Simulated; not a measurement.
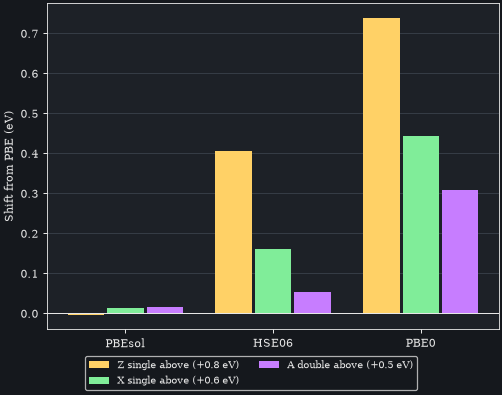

Levels near the Fermi level of ZrTiN₂, space group P4/mmm, 4 atoms in the cell (a = 3.159 Å, c = 4.460 Å (tetragonal axes)), a metal, by four methods on one cell, as shifts from PBE. Each level is counted from the Fermi level of its run and named by k point, degeneracy (spin aside) and side; the legend gives its PBE energy.

> Which method departs most from PBE, and how?

PBE0: it moves Z single above by +0.74 eV, X single above by +0.44 eV and A double above by +0.31 eV.

| method | Z single above (eV) | X single above (eV) | A double above (eV) |
| --- | --- | --- | --- |
| PBE | 0.85 | 0.61 | 0.53 |
| PBEsol | 0.84 | 0.63 | 0.55 |
| HSE06 | 1.25 | 0.78 | 0.58 |
| PBE0 | 1.59 | 1.06 | 0.84 |

Settings. PBE: built-in PAW, 8×8×6 k mesh, 420 eV cutoff, Fermi-Dirac smearing of 0.05 eV. PBEsol: built-in PAW, 8×8×6 k mesh, 420 eV cutoff, Fermi-Dirac smearing of 0.05 eV. HSE06: built-in PAW, 6×6×4 k mesh, 420 eV cutoff, Fermi-Dirac smearing of 0.05 eV. PBE0: built-in PAW, 6×6×4 k mesh, 420 eV cutoff, Fermi-Dirac smearing of 0.05 eV. No run carries moments or holds spin-orbit coupling.

The cell comes from a database of computed structures, and whether it is the stable form of this composition wasn't checked. PBEsol, HSE06 and PBE0: the PAW data sets were made with another functional. HSE06 and PBE0: the k mesh is thin for exact exchange. PBE0: unscreened exact exchange wrongly thins out the states at the Fermi level of a metal. The meshes or smearings differ, which moves the Fermi levels.

Wall-clock times with 4 atoms in the input: PBE single point, 1.8 s on 2 threads; PBEsol single point, 3.6 s on one thread; PBE0 single point, 26 s on one NVIDIA H100 GPU, with 2 threads; HSE06 band structure, 65 s on one NVIDIA H100 GPU, with 2 threads. They ran on 1 to 2 threads of various AMD EPYC, Arm Neoverse and Intel Xeon processors, plus one NVIDIA H100 GPU for 2 of the runs. The times give a sense of scale, and aren't a controlled comparison. The hosts were shared, and the program was a development build.
